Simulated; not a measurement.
# Calculations on Ti3Si

### Vibrations

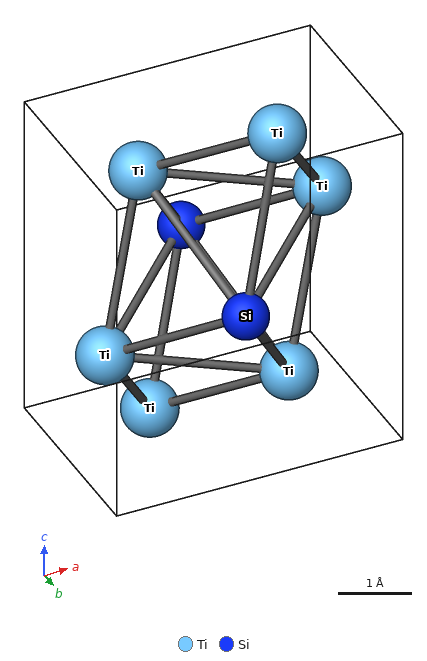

Phonons of solid Ti3Si at 0.98 times its rest volume, space group P6₃/mmc (No. 194), at the zone centre. A ball-and-stick model of the cell of the calculation, seen from a free direction.

All numbers below come from an electronic-structure code, DFT LDA, scalar-relativistic, plane waves, PAW.

Input file:
```yaml
crystal:
  lattice:
    - [5.4765452014, 0.0, 0.0]
    - [-2.7382726007, 4.7428272693, 0.0]
    - [0.0, 0.0, 4.4262338003]
  atoms:
    - { symbol: Ti, position: [0.3426909875, 0.1713454938, 0.75] }
    - { symbol: Ti, position: [0.8286545062, 0.1713454938, 0.75] }
    - { symbol: Ti, position: [0.8286545062, 0.6573090125, 0.75] }
    - { symbol: Ti, position: [0.6573090125, 0.8286545062, 0.25] }
    - { symbol: Ti, position: [0.1713454938, 0.8286545062, 0.25] }
    - { symbol: Ti, position: [0.1713454938, 0.3426909875, 0.25] }
    - { symbol: Si, position: [0.3333333333, 0.6666666667, 0.75] }
    - { symbol: Si, position: [0.6666666667, 0.3333333333, 0.25] }
basis:
  ecutwfc: 420
kpoints:
  mp_grid: { grid: [6, 6, 8] }
hamiltonian:
  xc: lda
scf:
  occupations: { method: fermi_dirac, width: 0.15 }
output:
  eigenvalues: true
phonons:
  method: dfpt
  eigenvectors: true
```

Launched with:
```bash
dft run input.yaml --threads 2 --pin off --max-ram 6144MiB --backend cpu --events-out ev --progress --plain --runs-dir out
```

The frequencies depend somewhat on the k-mesh and the smearing.

### Which optical modes does it have, at what frequencies, and is it stable there?

The calculation's cell holds 8 atoms, so there are 21 optical modes, in 14 levels. The optical modes span 3E₂g + E₁g + A₂g + 2B₁g + E₂u + 2E₁u + B₁u + B₂u + A₁g + A₂u. No level is unstable.

```json
{"level": "1", "symmetry": "E₂g", "frequency (cm⁻¹)": "76", "activity": "Raman-active"}
{"level": "2", "symmetry": "E₁g", "frequency (cm⁻¹)": "140", "activity": "Raman-active"}
{"level": "3", "symmetry": "A₂g", "frequency (cm⁻¹)": "161", "activity": "silent"}
{"level": "4", "symmetry": "E₂g", "frequency (cm⁻¹)": "194", "activity": "Raman-active"}
{"level": "5", "symmetry": "B₁g", "frequency (cm⁻¹)": "208", "activity": "silent"}
{"level": "6", "symmetry": "E₂u", "frequency (cm⁻¹)": "259", "activity": "silent"}
{"level": "7", "symmetry": "E₁u", "frequency (cm⁻¹)": "271", "activity": "infrared-active"}
{"level": "8", "symmetry": "B₁u", "frequency (cm⁻¹)": "289", "activity": "silent"}
{"level": "9", "symmetry": "B₂u", "frequency (cm⁻¹)": "290", "activity": "silent"}
{"level": "10", "symmetry": "A₁g", "frequency (cm⁻¹)": "297", "activity": "Raman-active"}
{"level": "11", "symmetry": "A₂u", "frequency (cm⁻¹)": "314", "activity": "infrared-active"}
{"level": "12", "symmetry": "E₁u", "frequency (cm⁻¹)": "318", "activity": "infrared-active"}
{"level": "13", "symmetry": "B₁g", "frequency (cm⁻¹)": "338", "activity": "silent"}
{"level": "14", "symmetry": "E₂g", "frequency (cm⁻¹)": "342", "activity": "Raman-active"}
```

In this calculation the crystal has no gap, so free carriers would screen its infrared response.

The displacement patterns (one member of each degenerate set), 6 of the levels:

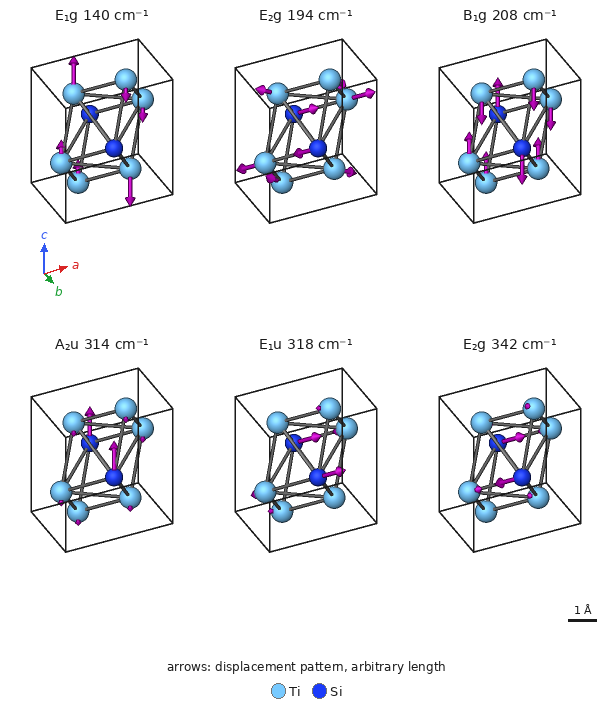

### One mode

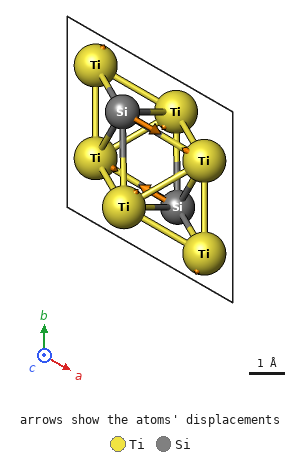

One vibrational mode of crystalline Ti3Si at the zone centre. The orange arrows are the displacements of the atoms (eigenvector over the root of the mass), of arbitrary overall length and sign. Style: ball-and-stick. Shown: the cell of the calculation, along the c axis.

Computed with an electronic-structure code, DFT LDA, scalar-relativistic, plane waves, PAW. Set-up: plane-wave cutoff 420 eV; k-point mesh 6 × 6 × 8; occupations fermi dirac; smearing width 0.15 eV; no spin polarisation.

The frequencies depend somewhat on the k-mesh and the smearing.

> Describe the mode and give its frequency.

This is the E₂g mode (doubly degenerate; one member of the set is drawn) at 329 cm⁻¹, the highest optical level, Raman-active by symmetry. Atoms of one kind move against one another, with no net shift of any sublattice; it stretches the Si–Ti bonds (2.76 Å); the kinetic energy is shared as Si 81 %, Ti 19 %.

### One mode

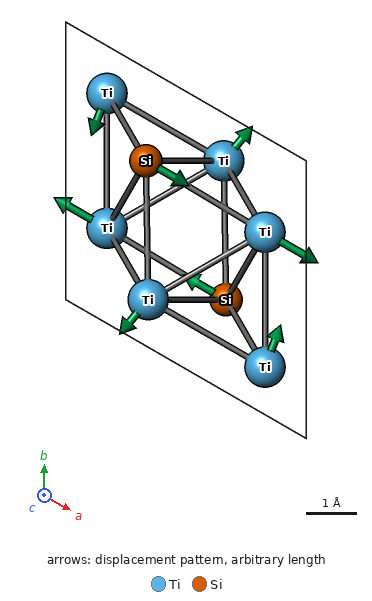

One vibrational mode of solid Ti₃Si at 1.02 times its rest volume at the zone centre. Displacements are drawn as green arrows; their common scale and sign are arbitrary. Style: ball-and-stick. Shown: the cell of the calculation, along the c axis.

These are results of DFT LDA, scalar-relativistic, plane waves, PAW, not measurements. Set-up: plane-wave cutoff 420 eV; k-point mesh 6 × 6 × 8; occupations fermi dirac; smearing width 0.15 eV; no spin polarisation.

The frequencies depend somewhat on the k-mesh and the smearing.

Question: What mode is this, and where does it lie in the spectrum?

Answer: This is the E₂g mode (doubly degenerate; one member of the set is drawn) at 188 cm⁻¹, optical level 4 of 14, counted from below, Raman-active by symmetry. Atoms of one kind move against one another, with no net shift of any sublattice; the kinetic energy is shared as Ti 82 %, Si 18 %.

Time and hardware: 3 timed runs behind this (LDA phonon) took 2.6 to 3.3 min of wall time each, on 2 threads of AMD EPYC 7R43 (Zen 3) or Arm Neoverse V1. The hosts were shared with other jobs. The program was a development build.
